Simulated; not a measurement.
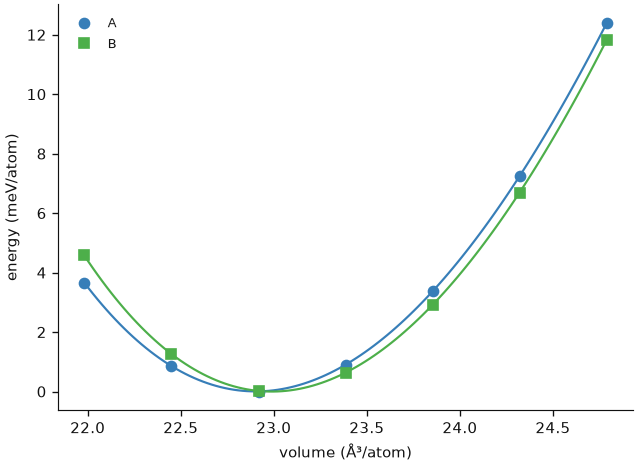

The figure compares two calculations of the energy against volume, each curve from its own zero. The first is for Na₂S, space group Fm-3m (No. 225).

The cell holds 3 atoms.

Calculation: all-electron LAPW DFT, no spin polarisation; energies at scaled volumes of the given cell, shape and fractions fixed, counted from the fit's minimum, third-order Birch-Murnaghan fit. Level: r2SCAN.

| setting | value |
| --- | --- |
| k mesh | 7×7×7 |
| occupations | Fermi–Dirac |
| smearing width | 0.05 eV |
| potentials | all electron LAPW, scalar relativistic |
| program settings | basis error eV/atom 0.002 |

In the second, the level changes from r2SCAN to PBEsol.

### Which of A and B is the second calculation, and what did the change do?

A. The equilibrium volume falls from 22.99 to 22.90 Å³/atom (−0.4 %) and the bulk modulus falls from 30.7 to 29.4 GPa (−4.2 %).

V0 and the bulk modulus come from third-order Birch–Murnaghan fits.

Wall time of the runs with 3 atoms in the input: PBEsol equation of state, 13 s on 2 threads of Arm Neoverse V1; r2SCAN equation of state, 15 s on 2 threads of AMD EPYC 7R43 (Zen 3). This isn't a like-for-like benchmark. The hosts were shared with other jobs. The program was a development build.
